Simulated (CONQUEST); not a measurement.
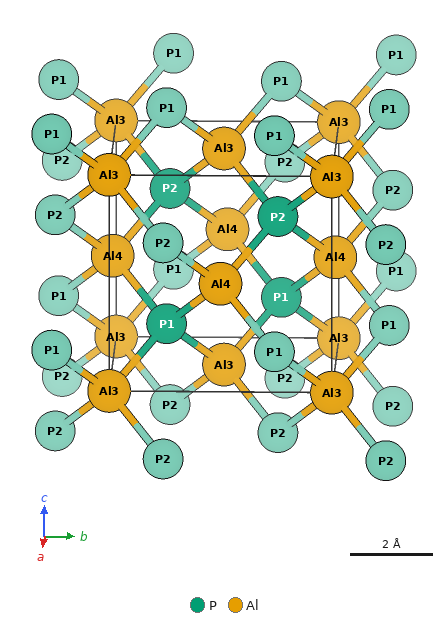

*The structure (ball-and-stick view of the cell 2 times as large as that of the calculation, set on its symmetry axes, seen at an oblique angle; neighbours outside the cell are drawn fainter; atoms are numbered from 1 in the order of the input). An atom can appear more than once, as a periodic image.*

## Single-point calculation of AlP

System: AlP (4 atoms in the cell).
Method: Kohn-Sham DFT of a periodic cell, PBEsol, PseudoDojo NC PBEsol, no spin polarisation (CONQUEST 1.3).

The structure derives from an entry of the Crystallography Open Database.

**Output**
```
Simulation cell dimensions:     7.2838 a0 x     7.2838 a0 x    10.3009 a0

      Atomic coordinates (a0)
         Atom         X         Y         Z  Species
            1    0.0000    3.6419    2.5752        1
            2    3.6419    0.0000    7.7257        1
            3    0.0000    0.0000    0.0000        2
            4    3.6419    3.6419    5.1504        2

         Monkhorst-Pack mesh:   7 x   7 x   5 gamma-centred
        This calculation includes non-local pseudopotentials,
         with a maximum core radius of      8.23709393

    Job title: AlP
    Job to be run: static calculation

    Ground state search:
      Support functions represented with PAO basis
      1:1 PAO to SF mapping
      Non-spin-polarised electrons
      Solving for the K matrix using diagonalisation
      Using Fermi-Dirac smearing

    Integration grid size:     36 x   36 x   60

    Integration grid spacing:  0.202 a0 x 0.202 a0 x 0.172 a0

    Number of species:  2
    --------------------------------------------------------
    |   #  mass (au)  Charge (e)  SF Rad (a0)  NSF  Label  |
    --------------------------------------------------------
    |   1     30.970       5.000        7.082   13  P      |
    |   2     26.980       3.000        8.498   13  Al     |
    --------------------------------------------------------
          SCF tolerance:                 0.00000100
          SCF iterations:               100

    LibXC version:  6. 2. 2
    Using the GGA functional Perdew, Burke & Ernzerhof SOL
    Using the GGA functional Perdew, Burke & Ernzerhof SOL

           radial cut-off to be used is taken to be max PAO cut-off radius for this species:    6.725484

           greatest ang. mom. for making density from PAOs:  2

           radial cut-off to be used is taken to be max PAO cut-off radius for this species:    8.237094

           greatest ang. mom. for making density from PAOs:  2
    Minimum blocs/proc is     1215. Maximum blocs/proc is     1215
    set_atom_dens: In set_atomic_density, electrons :      16.000000000000
 matrix_size & matrix_size_padH =           52          52

    Screened ion int: energy:     -12.318857337468 Ha

    new_SC_potl: Starting.  Tolerance:  0.10000E-05

    PulayMixSC: Starting Pulay mixing, A_up =  0.500 A_dn =  0.500
    PulayMixSC: Spin non-polarised calculation.
          Harris-Foulkes Energy            :       -18.568135075589336 Ha
          (TS=0 as O(N) or entropic contribution is negligible)
          DFT Total Energy                 :       -18.531072868845964 Ha
          Total number of electrons        :        15.999999999999831
    PulayMixSC: Pulay iteration     1 residual:              0.61975E-02
          Harris-Foulkes Energy            :       -18.548415813313081 Ha
          (TS=0 as O(N) or entropic contribution is negligible)
          DFT Total Energy                 :       -18.547475748438391 Ha
          Total number of electrons        :        16.000028521191567
    PulayMixSC: Pulay iteration     2 residual:              0.23495E-02
          Harris-Foulkes Energy            :       -18.547673346928349 Ha
          (TS=0 as O(N) or entropic contribution is negligible)
          DFT Total Energy                 :       -18.547577939658147 Ha
          Total number of electrons        :        16.000046299412816
    PulayMixSC: Pulay iteration     3 residual:              0.86536E-03
          Harris-Foulkes Energy            :       -18.547587171184464 Ha
          (TS=0 as O(N) or entropic contribution is negligible)
          DFT Total Energy                 :       -18.547584675227775 Ha
          Total number of electrons        :        16.000057356122916
    PulayMixSC: Pulay iteration     4 residual:              0.59824E-04
          Harris-Foulkes Energy            :       -18.547585159643120 Ha
          (TS=0 as O(N) or entropic contribution is negligible)
          DFT Total Energy                 :       -18.547585147323719 Ha
          Total number of electrons        :        16.000058141227740
    PulayMixSC: Pulay iteration     5 residual:              0.33819E-05
          Harris-Foulkes Energy            :       -18.547585155235872 Ha
          (TS=0 as O(N) or entropic contribution is negligible)
          DFT Total Energy                 :       -18.547585152713523 Ha
          Total number of electrons        :        16.000058129370267
    PulayMixSC: Pulay iteration     6 residual:              0.12734E-05
          Harris-Foulkes Energy            :       -18.547585154143338 Ha
          (TS=0 as O(N) or entropic contribution is negligible)
          DFT Total Energy                 :       -18.547585153879922 Ha
          Total number of electrons        :        16.000058127408568
    PulayMixSC: Pulay iteration     7 residual:              0.39809E-06
    PulayMixSC: Reached SCF tolerance of  0.39809E-06 after      7 iterations
      | Number of electrons      =        16.000058
      |* band energy as 2Tr[K.H] =        -6.277082400191341 Ha
      |  screened ion-ion energy =       -12.318857337468398 Ha
      |  Ha correction           =        -0.339813715140615 Ha
      |  XC correction           =         0.388173137366828 Ha
      |* Harris-Foulkes energy   =       -18.547585154143338 Ha
      |* DFT total energy        =       -18.547585153879922 Ha
      |  estimated accuracy      =        -0.000000000263416 Ha

    force: Forces on atoms (Ha/a0)
    force:  Atom   X              Y              Z
    force:     1   0.0000000000   0.0000000000  -0.0000000000
    force:     2   0.0000000000  -0.0000000000  -0.0000000000
    force:     3  -0.0000000000   0.0000000000  -0.0000000000
    force:     4   0.0000000000   0.0000000000  -0.0000000000

    force: Maximum force :        0.00000000(Ha/a0) on atom         2 in z direction
    force: Force Residual:        0.00000000 Ha/a0
    force: Total stress:         -1.95869798     0.00000000     0.00000000 GPa
                             0.00000000    -1.95869798     0.00000000
                             0.00000000     0.00000000    -1.91866306
    force: Average pressure:      1.94535301 GPa

    force: Finished force
    get_E_and_F: Change in energy during last step of electronic optimisation:  0.10925E-08

    BIBLIOGRAPHY: Please consider citing the following references in the conquest.bib file

    CONQUEST:         Bowler2002pt, Miyazaki2004, Nakata2020
    Basis:            Bowler2019
    DM:               Bowler:2006xr
    Pseudopotentials: Hamann2013, Bowler2019
    XC references from LibXC:
```

**File coords.dat**
```
    7.2838341950     0.0000000000     0.0000000000
    0.0000000000     7.2838341950     0.0000000000
    0.0000000000     0.0000000000    10.3008971053
4
  0.0000000000   0.5000000000   0.2500000000 1 T T T
  0.5000000000   0.0000000000   0.7500000000 1 T T T
  0.0000000000   0.0000000000   0.0000000000 2 T T T
  0.5000000000   0.5000000000   0.5000000000 2 T T T
```

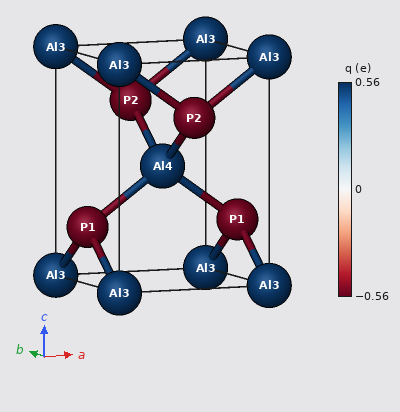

*Mulliken charges, as the colour of each atom (ball-and-stick view of the cell of the calculation, seen slightly off an axis; atoms are numbered from 1 in the order of the input).*

By element: P −0.54 and Al +0.54 e.

This output came from the following input.

**The input**
```
IO.Title AlP
IO.Coordinates coords.dat
IO.FractionalAtomicCoords T
IO.Iprint 2
IO.Iprint_init 1
General.NumberOfSpecies 2
General.PseudopotentialType hamann
AtomMove.TypeOfRun static
AtomMove.FullStress T
Grid.GridCutoff 120
DM.SolutionMethod diagon
Diag.MPMesh T
Diag.GammaCentred T
Diag.MPMeshX 7
Diag.MPMeshY 7
Diag.MPMeshZ 5
Diag.kT 0.00183747
minE.SCTolerance 1e-6
SC.MaxIters 100
IO.AtomChargeOutput T
IO.DumpChargeDensity T
IO.DumpESPot T
%block ChemicalSpeciesLabel
1 30.970 P
2 26.980 Al
%endblock
```

Command:
```bash
OMP_NUM_THREADS=1 Conquest
```

**Summary**

```json
{"quantity": "outcome", "value": "converged"}
{"quantity": "space group (tolerance 0.01 Å)", "value": "F-43m (216)"}
{"quantity": "electrons treated", "value": "16"}
{"quantity": "free energy", "value": "−504.7055 eV"}
{"quantity": "gap on the k-point mesh", "value": "1.37 eV"}
{"quantity": "pressure", "value": "1.95 GPa"}
{"quantity": "largest force (length of the vector)", "value": "under 0.001 eV/Å"}
{"quantity": "hardware", "value": "1 thread of AMD EPYC 7571, 32 GiB of memory available, shared host"}
{"quantity": "wall time", "value": "2 min"}
{"quantity": "peak memory", "value": "0.61 GiB"}
```
